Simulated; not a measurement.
System: Ga, space group Cmcm (No. 63).

Structure:
```cif
data_structure
_symmetry_space_group_name_H-M 'P 1'
_symmetry_Int_Tables_number 1
_cell_length_a 4.3159
_cell_length_b 4.3159
_cell_length_c 3.1700
_cell_angle_alpha 90.000
_cell_angle_beta 90.000
_cell_angle_gamma 140.737
_cell_volume 37.37
loop_
_atom_site_label
_atom_site_type_symbol
_atom_site_fract_x
_atom_site_fract_y
_atom_site_fract_z
_atom_site_occupancy
Ga1 Ga 0.13300 0.86700 0.75000 1
Ga2 Ga 0.86700 0.13300 0.25000 1
```

Computed with an electronic-structure code: all-electron LAPW DFT, no spin polarisation; energies at scaled volumes of the given cell, shape and fractions fixed, counted from the fit's minimum, third-order Birch-Murnaghan fit. Level: PBE.

k mesh 10×10×8; occupations Fermi–Dirac; smearing width 0.05 eV; potentials all electron LAPW, scalar relativistic; program settings basis error eV/atom 0.0005.

What does the calculation give for the energy and pressure against volume? The volume takes the values 17.56, 17.94, 18.31, 18.68, 19.06, 19.43, 19.81 Å³/atom.

A third-order Birch–Murnaghan fit gives V0 = 19.21 Å³/atom, B0 = 49.1 GPa and B′ = 5.2. The energy is 26.02 meV/atom at volume 17.56 Å³/atom and 2.68 meV/atom at 19.81 Å³/atom; the lowest computed point is at volume 19.06 Å³/atom (0.18 meV/atom). The pressure falls from 5.55 GPa at volume 17.56 Å³/atom to −1.38 GPa at 19.81 Å³/atom, and changes sign near 19.21 Å³/atom.

```csv
volume (Å³/atom),energy (meV/atom),pressure (GPa)
17.56,26.02,5.55
17.94,14.87,4.03
18.31,7.10,2.67
18.68,2.31,1.46
19.06,0.18,0.39
19.43,0.39,-0.55
19.81,2.68,-1.38
```

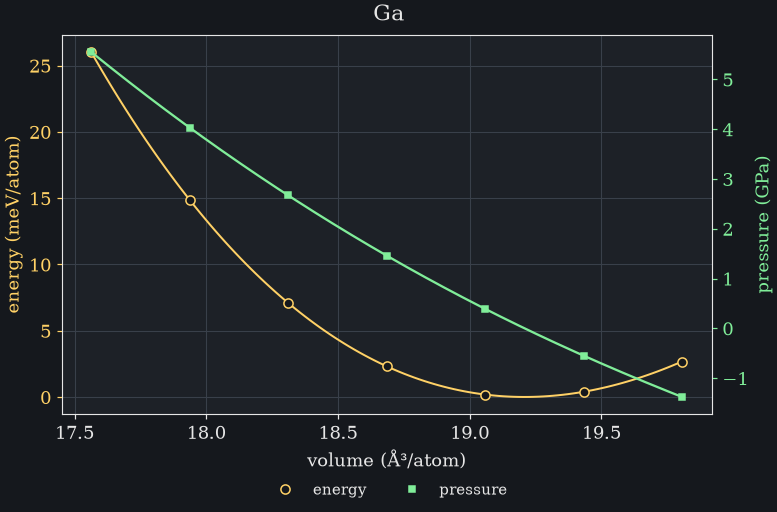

Caveats: the atomic fractions, and in a volume scan the shape, are frozen while scaling, which makes layered, chain and framework solids too stiff.

The PBE equation of state behind this (2 atoms in its input) took 95 s of wall time on one thread of AMD EPYC 9R45 (Zen 5). The host was shared, so the time is rough. The program was a development build.
